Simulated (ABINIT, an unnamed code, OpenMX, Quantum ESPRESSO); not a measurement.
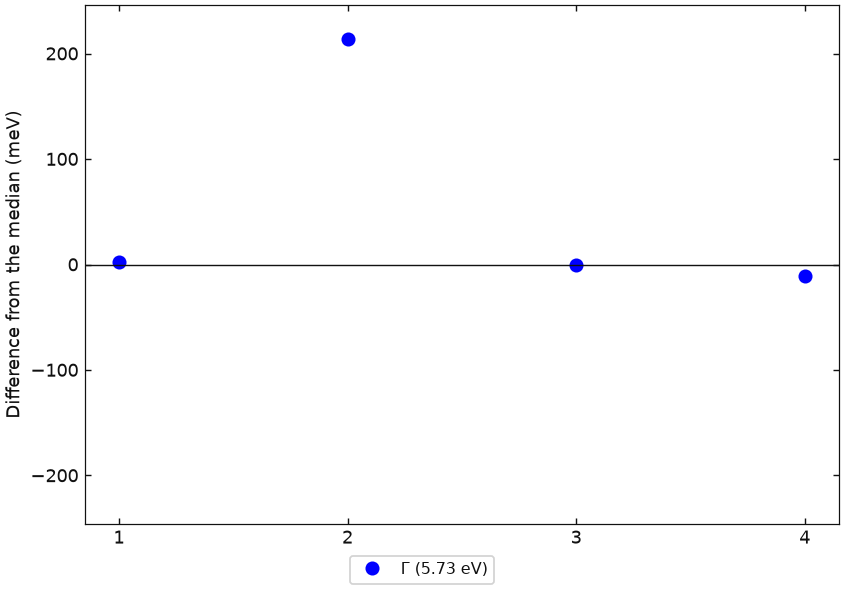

Direct gap at Γ, for Al$_{2}$O$_{3}$, space group P1, 10 atoms in the cell, atoms moved at random, drawn with an rms of 0.05 Å; a = 5.25 Å, b = 5.25 Å, c = 5.25 Å, α = 54.35°, β = 54.35°, γ = 54.35°. Four programs ran PBE (no spin polarisation, no spin-orbit coupling) on the same cell and 7×7×7 k mesh. The plot shows each result less the median of the plane-wave runs, which the legend gives. The cell is at 9 GPa in the unnamed code.

The programs are ABINIT, the unnamed code, OpenMX and Quantum ESPRESSO. Which number lies farthest out, and which program is it likely to be?

Answer. Number 2, off by +214 meV at Γ; it is OpenMX (local basis). The numbers: 1 the unnamed code; 2 OpenMX; 3 Quantum ESPRESSO; 4 ABINIT.

The plane-wave programs (unnamed code, Quantum ESPRESSO and ABINIT) agree within 13 meV at this point. OpenMX departs by +214 meV (at Γ).

```
         program         kind  valence electrons  Γ (eV)
         unnamed  plane waves                 48   5.734
          OpenMX  local basis                 48   5.946
Quantum ESPRESSO  plane waves                 48   5.732
          ABINIT  plane waves                 48   5.721
```

Settings. Unnamed-code PAW, 420 eV cutoff, Fermi-Dirac smearing of 0.05 eV (unnamed code). OpenMX 2013 PBE set, Al7.0-s2p2d1, O6.0-s2p2d1, grid cutoff 400 Ry, Fermi-Dirac smearing of 0.05 eV (OpenMX 3.8.5). SSSP 1.3 efficiency PBE, 748 eV cutoff, Fermi-Dirac smearing of 0.05 eV (Quantum ESPRESSO 7.5). JTH PAW PBE v2.0, 626 eV cutoff, Fermi-Dirac smearing of 0.05 eV (ABINIT 10.8.3 (patched build)).

LDA, GGA and most meta-GGA functionals understate gaps. The cell comes from a database of computed structures, and whether it is the stable form of this composition wasn't checked. OpenMX: the basis of atomic orbitals isn't converged, which shifts gaps and empty levels.

Wall times with 10 atoms in the input: PBE single point in the unnamed code, 15 s on 4 threads. The hosts were shared, and the unnamed code was a development build.
